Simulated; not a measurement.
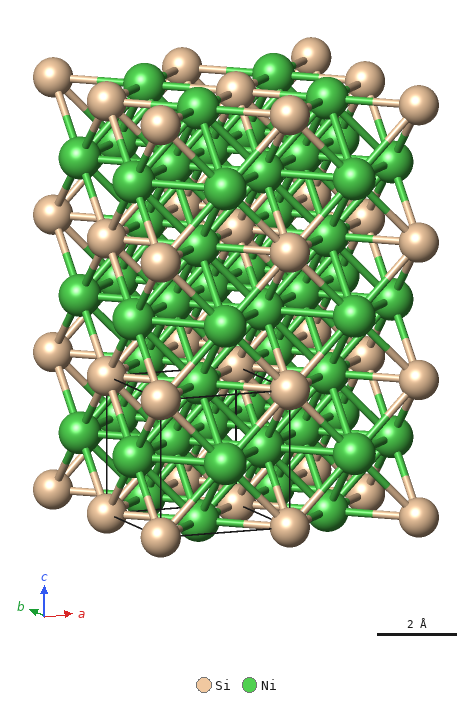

**Figure 1.** The input geometry (ball-and-stick view of the cell of the calculation, repeated 2 × 2 × 3, seen slightly off an axis). Near neighbours in the crystal (not all of them lie inside the picture): Si has 12 Ni at 2.50 Å; Ni has 8 Ni at 2.50 Å and 4 Si at 2.50 Å.

Run report: Ni₃Si, single-point calculation

Ni₃Si (Pm-3m, 4 atoms in the cell), computed with DFT, PBE, PAW with the program's default frozen-core files, scalar-relativistic, no spin polarisation.

The structure derives from an entry of the Crystallography Open Database. It belongs to a series of runs on one base structure; here: no spin polarisation, PAW files.

## The program's output
```
Engine: dft, aarch64-unknown-linux-gnu
Pseudopotentials: kind: paw
Pseudopotential: Si, paw, valence charge 4, recommended cutoff 420 eV (normal), Si.paw
Pseudopotential: Ni, paw, valence charge 18, recommended cutoff 420 eV (normal), Ni.paw
Functional definition: PBE
  parameter kappa = 0.804
  parameter beta = 0.06672455060314922
  exchange = pbe_x(kappa = kappa, mu = beta*pi^2/3)
  correlation = pbe_c(beta = beta)
Crystal: 4 atoms, lattice volume = 44.437 Å³
Basis set: ecut = 420 eV, 895 PW (Γ), exchange–correlation on 48×48×48 points (8 copies of the dense FFT grid, shifted against one another)
Bands: 35, of which v1, the nominal top of the filled ones, is band 29 counted from 1 (28 counted from 0)
Symmetry: 48 space group operations
Space group: Pm-3m (ITA 221), of the structure as read, at distance tolerance 3.5e-5 Å
k-points: 20 of 343
Non-local potential: Si, projectors of the file, l = 0: 2, l = 1: 2, l = 2: 2
Non-local potential: Ni, projectors of the file, l = 0: 3, l = 1: 2, l = 2: 3, l = 3: 1
PAW form: soft (Blöchl's): semilocal exchange-correlation on the pseudo side does not see the compensation charge
PAW one-centre angular grid: Si, 110 points (default); XC on 64 Gauss nodes
PAW one-centre angular grid: Ni, 590 points (default); XC on 64 Gauss nodes
Initial density: superposition of atomic densities (neutral atoms: chi_scale 0, normalization atom), corrected by the library's trained network
Initial wavefunctions: pseudopotential atomic-orbital guess
Functional: x = pbe(κ = 0.804, μ = 0.2195149727645171), c = pbe(β = 0.06672455060314922)
SCF iter   1: F=—  HF=-18156.787209 eV  |F-HF|=—  |Δ(HF+E_count)|=         —  Δρ=3.33e-3  dr2=5.20e-3  ethr=1.77e-3  ⟨swp⟩=5.7  Hψ=2553  notcnv=0
preconditioner: auto → Kerker (q_TF=auto, 2.852 Å⁻¹)  [metal: Δε(μ)=0.108 eV  Ē_g=7.114 eV  σ=0.050 eV  W_gap=0.45  n_scr=18 (ndim 8)  ℏωp=32.5 eV  f_vac=0.001  D(μ)=1.57/eV (n_scr^D=18)]
SCF iter   2: F=—  HF=-18156.787292 eV  |F-HF|=—  |Δ(HF+E_count)|=   8.34e-5  Δρ=1.84e-3  dr2=1.85e-3  ethr=8.96e-6  ⟨swp⟩=2.0  Hψ=1345  notcnv=0  defer=1
SCF iter   3: F=—  HF=-18156.786943 eV  |F-HF|=—  |Δ(HF+E_count)|=   3.49e-4  Δρ=8.94e-4  dr2=3.70e-4  ethr=3.19e-6  ⟨swp⟩=2.5  Hψ=960  notcnv=0  defer=1
SCF iter   4: F=—  HF=-18156.786870 eV  |F-HF|=—  |Δ(HF+E_count)|=   7.34e-5  Δρ=2.87e-4  dr2=5.37e-5  ethr=6.37e-7  ⟨swp⟩=1.7  Hψ=829  notcnv=0  defer=1
SCF iter   5: F=—  HF=-18156.786765 eV  |F-HF|=—  |Δ(HF+E_count)|=   1.05e-4  Δρ=7.81e-5  dr2=2.01e-6  ethr=9.26e-8  ⟨swp⟩=2.0  Hψ=913  notcnv=0  defer=1
SCF iter   6: F=—  HF=-18156.786765 eV  |F-HF|=—  |Δ(HF+E_count)|=   1.17e-7  Δρ=1.44e-5  dr2=1.05e-7  ethr=3.46e-9  ⟨swp⟩=2.0  Hψ=945  notcnv=0  defer=1
SCF iter   7: F=-18156.786765 eV  HF=-18156.786765 eV  |F-HF|=6.32e-8  |Δ(HF+E_count)|=   1.08e-8  Δρ=1.26e-5  dr2=6.22e-8  ethr=1.72e-10  ⟨swp⟩=9.2  Hψ=4687  notcnv=0
SCF 1 converged in 7 iterations: F = -18156.786765 eV  dr2 = 6.22e-8
  greatest PAW one-centre occupation: 1.001 electrons in one spin orbital (limit 2), on the Ni atom at site 3 (counted from 0), in its partial waves of l = 1
SCF converged after 7 iterations
Free energy (F): -18156.786765 eV
Harris-Foulkes:  -18156.786765 eV  (|F-HF|=6.32e-8)
Internal energy: -18156.772207 eV  (E = F + TS)
E sigma→0 (E₀):  -18156.779486 eV
Entropy (-TS):   -0.014557 eV (-3.639 meV/atom)
Fermi energy:    16.868990 eV
--- Per-component energies (eV) ---
  E_band       = -877.776271
  E_kinetic    = 893.196471
  E_local      = -11767.284341  (includes V_loc(G=0)·N_el)
  E_nonlocal   = 1932.737520
  E_hartree    = 5012.799509
  E_xc         = -311.880506
  E_vxc        = -378.005894  (∫ρ·V_xc dr)
  E_paw        = -5404.775413  (= ΣΔE_a)
  E_vpaw       = -1584.053042  (= ΣTr[D̂ρ^β])
  E_aug_tail   = 0.001307  (compensation charges beyond the density's cutoff)
  E_ewald      = -8511.566755
  E_smearing   = -0.014557  (= −TS)
  E_closure    = 0.000000  (closes the sum)
  Σ components = -18156.786765   (vs F -18156.786765, Δ=0.00e0)
--- Forces (eV/Å), atoms counted from 1 ---
  atom   1  Si    -0.00000000     0.00000000     0.00000000
  atom   2  Ni     0.00000000    -0.00000000     0.00000000
  atom   3  Ni     0.00000000    -0.00000000     0.00000000
  atom   4  Ni    -0.00000000    -0.00000000     0.00000000
  max |Σ_I F_I| component: 8.49e-29 eV/Å
--- Stress (GPa, compression-positive) ---
       -6.046846       0.000000      -0.000000
       -0.000000      -6.046846       0.000000
        0.000000       0.000000      -6.046846
  P = ⅓ Tr σ = -6.0468 GPa (-60.468 kbar)
--- Band table (eV; the first three rows and the last of 20) ---
  k-point 0: bands = ["-86.2659", "-86.2348", "-86.2348", "-46.7315", "-46.7315", "-46.7315", "-46.6827", "-46.6827", "-46.6827", "-46.5293", "-46.5293", "-46.5293", "5.1056", "12.1180", "12.9473", "12.9473", "13.4514", "13.4514", "13.4514", "15.3718", "15.3718", "15.3718", "15.9520", "15.9520", "15.9520", "16.2589", "16.2589", "16.5762", "16.8890", "16.8890", "16.8890", "21.3666", "23.0072", "23.0072", "27.1299"]
  k-point 1: bands = ["-86.2646", "-86.2362", "-86.2348", "-46.7283", "-46.7283", "-46.7272", "-46.6838", "-46.6838", "-46.6830", "-46.5342", "-46.5314", "-46.5314", "5.3375", "12.0879", "12.6447", "13.1095", "13.4254", "13.4254", "13.5172", "15.0077", "15.0077", "15.3004", "15.4042", "16.0920", "16.0920", "16.2288", "16.2613", "16.4830", "16.8892", "17.3339", "17.3339", "21.7573", "22.9691", "23.7963", "26.3257"]
  k-point 2: bands = ["-86.2609", "-86.2398", "-86.2348", "-46.7200", "-46.7200", "-46.7167", "-46.6871", "-46.6871", "-46.6836", "-46.5462", "-46.5364", "-46.5364", "6.0003", "10.9750", "12.7418", "13.3325", "13.3325", "13.5375", "13.6890", "14.7448", "14.7448", "15.0139", "15.1157", "15.8936", "15.8936", "15.9660", "16.1554", "16.3234", "16.8898", "18.5172", "18.5172", "21.8618", "22.8661", "24.3487", "24.3487"]
  k-point 19: bands = ["-86.2461", "-86.2446", "-86.2446", "-46.7520", "-46.7511", "-46.7511", "-46.6706", "-46.6378", "-46.6378", "-46.6369", "-46.5020", "-46.5020", "8.7699", "11.9862", "12.5350", "12.5350", "13.3877", "13.3877", "13.6014", "14.7263", "14.7263", "14.8175", "15.3245", "15.5233", "15.5233", "15.7282", "15.7282", "16.3171", "16.6666", "16.7173", "16.7173", "18.2253", "20.8086", "20.8086", "21.6325"]
--- Löwdin populations: 4 sites ---
  site symbol       q [e]
     0     Si      4.4156
     1     Ni     17.6318
     2     Ni     17.6318
     3     Ni     17.6318
  spilling = 0.011879 (of n_electrons = 58.000000)
```

## File populations.tsv
```
# site	symbol	l	j	q
# orbitals = lowdin
# n_electrons = 58.000000
# spilling = 0.011879
0	Si	0_3S	-	1.472787
0	Si	1_3P	-	2.942853
1	Ni	0_3S	-	1.993017
1	Ni	0_4S	-	0.741212
1	Ni	1_3P	-	5.996585
1	Ni	2_3D	-	8.900980
2	Ni	0_3S	-	1.993017
2	Ni	0_4S	-	0.741212
2	Ni	1_3P	-	5.996585
2	Ni	2_3D	-	8.900980
3	Ni	0_3S	-	1.993017
3	Ni	0_4S	-	0.741212
3	Ni	1_3P	-	5.996585
3	Ni	2_3D	-	8.900980
```

## File rho_z.tsv
```
# z_ang	rho[e/angstrom^3]
# format = dft-planar-average/11
# lattice	3.542000000	0.000000000	0.000000000
# lattice	0.000000000	3.542000000	0.000000000
# lattice	0.000000000	0.000000000	3.542000000
# sites	4
# site	14	0.000000000	0.000000000	0.000000000
# site	28	0.000000000	1.771000000	1.771000000
# site	28	1.771000000	0.000000000	1.771000000
# site	28	1.771000000	1.771000000	0.000000000
0.000000	2.120254e0
0.147583	1.818860e0
0.295167	1.212577e0
0.442750	7.321209e-1
0.590333	4.795156e-1
0.737917	3.785169e-1
0.885500	3.612644e-1
1.033083	4.233645e-1
1.180667	6.338201e-1
1.328250	1.144965e0
1.475833	2.115776e0
1.623417	3.333468e0
1.771000	3.936429e0
1.918583	3.333468e0
2.066167	2.115776e0
2.213750	1.144965e0
2.361333	6.338201e-1
2.508917	4.233645e-1
2.656500	3.612644e-1
2.804083	3.785169e-1
2.951667	4.795156e-1
3.099250	7.321209e-1
3.246833	1.212577e0
3.394417	1.818860e0
```

## File v_z.tsv
```
# z_ang	v_es[eV]	v_tot[eV]
# format = dft-planar-average/11
# xc	pbe
# density_cutoff_ev	1680
# datasets	Si=:simpson_from_first_knot:soft	Ni=:simpson_from_first_knot:soft
# lattice	3.542000000	0.000000000	0.000000000
# lattice	0.000000000	3.542000000	0.000000000
# lattice	0.000000000	0.000000000	3.542000000
# sites	4
# site	14	0.000000000	0.000000000	0.000000000
# site	28	0.000000000	1.771000000	1.771000000
# site	28	1.771000000	0.000000000	1.771000000
# site	28	1.771000000	1.771000000	0.000000000
0.000000	-6.961065e-1	-1.402231e1
0.147583	1.128759e-1	-1.307351e1
0.295167	2.405783e0	-1.039502e1
0.442750	5.772224e0	-6.478615e0
0.590333	9.473862e0	-2.240824e0
0.737917	1.253248e1	1.140087e0
0.885500	1.384182e1	2.502844e0
1.033083	1.277804e1	1.174576e0
1.180667	9.905522e0	-2.224464e0
1.328250	6.239219e0	-6.497214e0
1.475833	2.832095e0	-1.047719e1
1.623417	5.014385e-1	-1.323497e1
1.771000	-3.167978e-1	-1.421496e1
1.918583	5.014385e-1	-1.323497e1
2.066167	2.832095e0	-1.047719e1
2.213750	6.239219e0	-6.497214e0
2.361333	9.905522e0	-2.224464e0
2.508917	1.277804e1	1.174576e0
2.656500	1.384182e1	2.502844e0
2.804083	1.253248e1	1.140087e0
2.951667	9.473862e0	-2.240824e0
3.099250	5.772224e0	-6.478615e0
3.246833	2.405783e0	-1.039502e1
3.394417	1.128759e-1	-1.307351e1
```

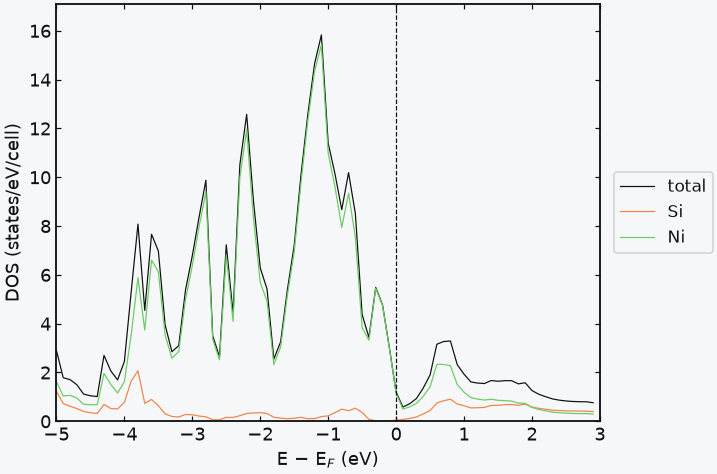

**Figure 2.** Density of states (projected on Löwdin-orthogonalised atomic shells), with energies from the Fermi level. There are states at the Fermi level: a metal at this level of theory.

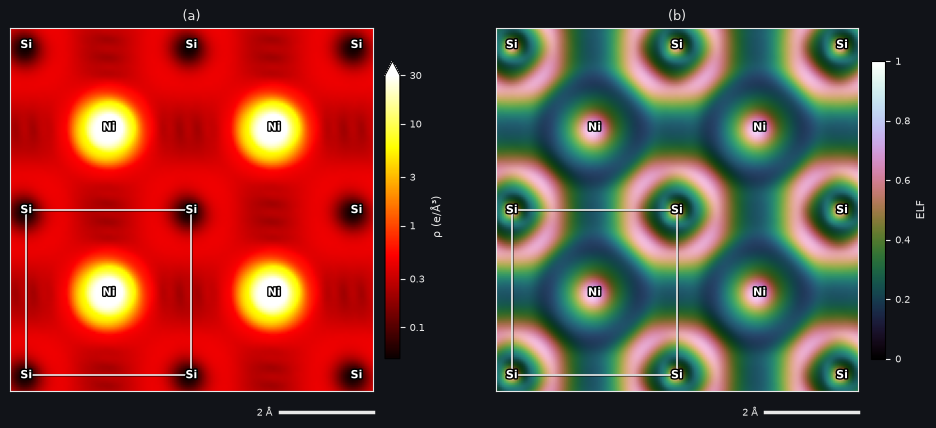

**Figure 3.** (a) valence pseudo-density; (b) ELF on the (010) plane of the conventional cell. The section cuts through Si and Ni sites. Si–Ni (2.50 Å): the density is about 0.35 e/Å³ at the midpoint; the ELF is about 0.40 at the midpoint. Away from the nuclei the density in this plane falls to 0.18 e/Å³ at its lowest. The strong features right at Ni lie inside the PAW spheres (semicore, d or f shells) and say nothing about bonding. The plotted fields are those of the smooth pseudo-waves, so they aren't physical inside the PAW spheres.

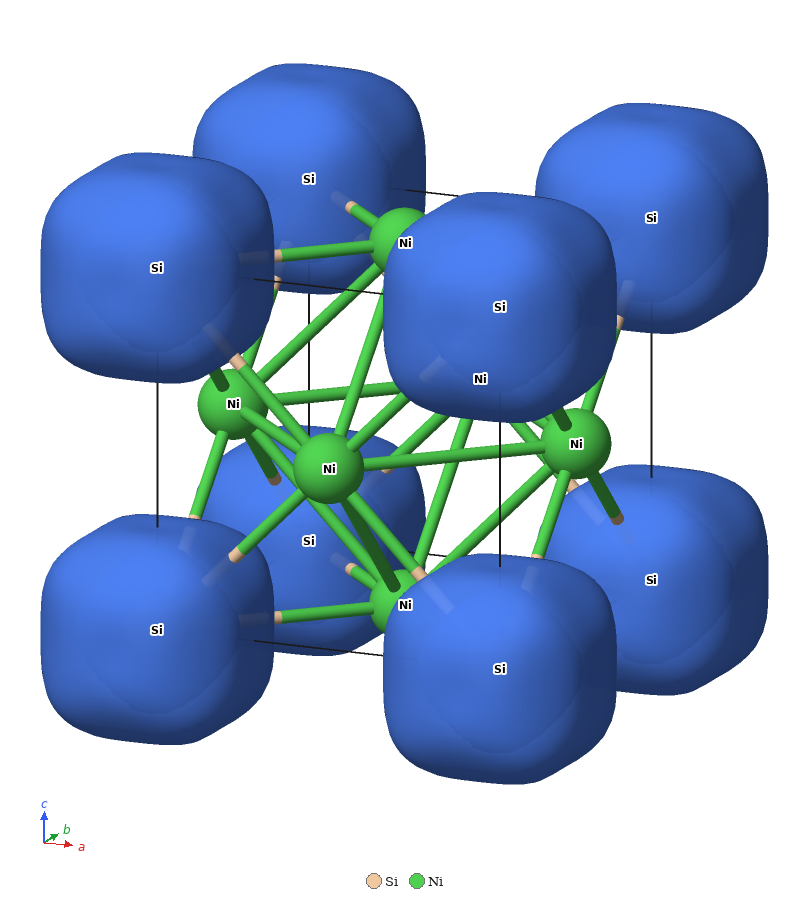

**Figure 4.** Isosurface of the electron localisation function at 0.55 (blue), seen slightly off an axis. Only the valence region is drawn (cores and ρ < 0.01 e/Å³ removed). Sticks mark near contacts. The outline is the cell set on symmetry axes. Profiles from the grid: Si–Ni (2.50 Å): the ELF is about 0.40 at the midpoint. Ni–Ni (2.50 Å): the ELF is about 0.25 at the midpoint; no shared electron pair.

This output came from the following input.

## Input file
```yaml
crystal:
  lattice:
    - [3.542, 0.0, 0.0]
    - [0.0, 3.542, 0.0]
    - [0.0, 0.0, 3.542]
  atoms:
    - { symbol: Si, position: [0.0, 0.0, 0.0] }
    - { symbol: Ni, position: [0.0, 0.5, 0.5] }
    - { symbol: Ni, position: [0.5, 0.0, 0.5] }
    - { symbol: Ni, position: [0.5, 0.5, 0.0] }
kpoints:
  mp_grid: { grid: [7, 7, 7] }
scf:
  occupations: { method: fermi_dirac, width: 0.05 }
  lower_state_search: "off"
hamiltonian:
  xc: pbe
  pseudopotentials: { kind: paw }
output:
  forces: true
  stress: true
  eigenvalues: true
  populations: true
  dos: { projected: true, de: 0.1, e_range: [-8, 5] }
  write_density: true
  write_potential: true
  elf: true
  volumetric_format: npy
```

Launch command:
```bash
dft run input.yaml --threads 2 --pin off --max-ram 6144MiB --backend cpu --events-out ev --progress --plain --runs-dir out
```

## Key numbers

```json
{"quantity": "outcome", "value": "converged"}
{"quantity": "space group (tolerance 0.01 Å)", "value": "Pm-3m (221)"}
{"quantity": "electrons treated", "value": "58"}
{"quantity": "free energy", "value": "−18156.7868 eV"}
{"quantity": "Fermi energy", "value": "16.869 eV"}
{"quantity": "pressure", "value": "−6.05 GPa"}
{"quantity": "electronic character", "value": "metal"}
{"quantity": "largest force (length of the vector)", "value": "under 0.001 eV/Å"}
{"quantity": "hardware", "value": "2 threads of Arm Neoverse V1, 24 GiB of memory available, shared host"}
{"quantity": "wall time", "value": "1.9 s (CPU time 3.1 s)"}
{"quantity": "peak memory", "value": "0.32 GiB"}
```

## Remarks

The run has no spin polarisation, so a magnetic state may lie lower. The cell is under a tension of 6.0 GPa at this level, so it is not at its volume of zero pressure.
